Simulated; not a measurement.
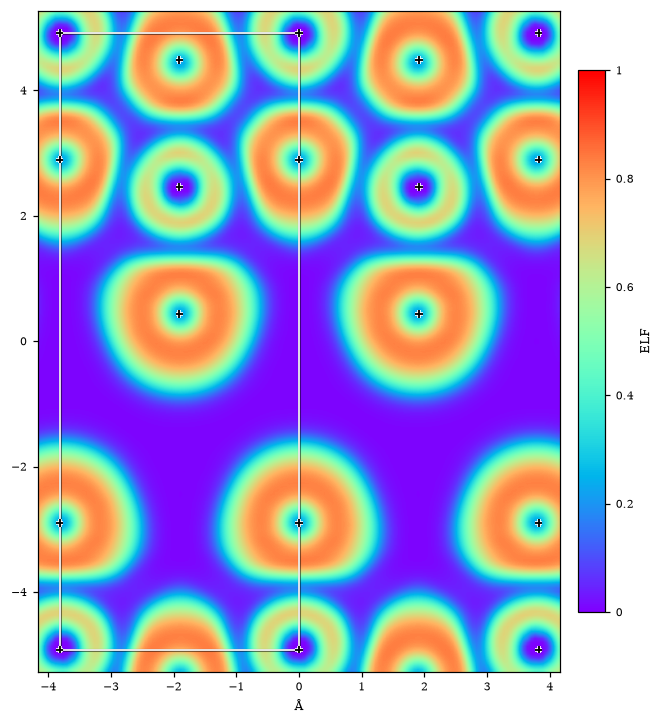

The ELF on a plane through atoms (crosses mark nuclei in the plane).

Computed with an electronic-structure code, Kohn-Sham DFT of a periodic cell, BLYP, built-in PAW.

Candidates:
A. TiO₂, a = 3.82 Å, b = 3.82 Å, c = 9.84 Å, α = 90.00°, β = 90.00°, γ = 90.00°. Space group I4₁/amd.
B. HfPbO₃, a = 4.16 Å, b = 4.16 Å, c = 4.16 Å, α = 90.00°, β = 90.00°, γ = 90.00°. Space group Pm-3m; a cell that goes back to a database of computed crystals (as listed there, or changed since), not necessarily the ambient phase; computed pressure about 6 GPa in this cell.

Q: Which system is this?

A: Candidate A: TiO₂ on the (100) plane of the conventional cell, which holds Ti and O. Ti–O (1.96 Å): the ELF peaks at about 0.80 in the valence shell of O, 0.6 Å from its nucleus, and is about 0.20 at the midpoint (no localised pair shows between them). Ti–O (2.02 Å): the ELF peaks at about 0.85 in the valence shell of O, 0.6 Å from its nucleus, and is about 0.20 at the midpoint (no localised pair shows between them).

Of two timed runs behind this (inputs of 5 to 6 atoms), the shorter took 4.8 s of wall time and the longer 84 s, on 2 threads of Arm Neoverse V1 or Arm Neoverse V2. Among them: BLYP cell relaxation, 84 s. The hosts were shared, and the program was a development build.
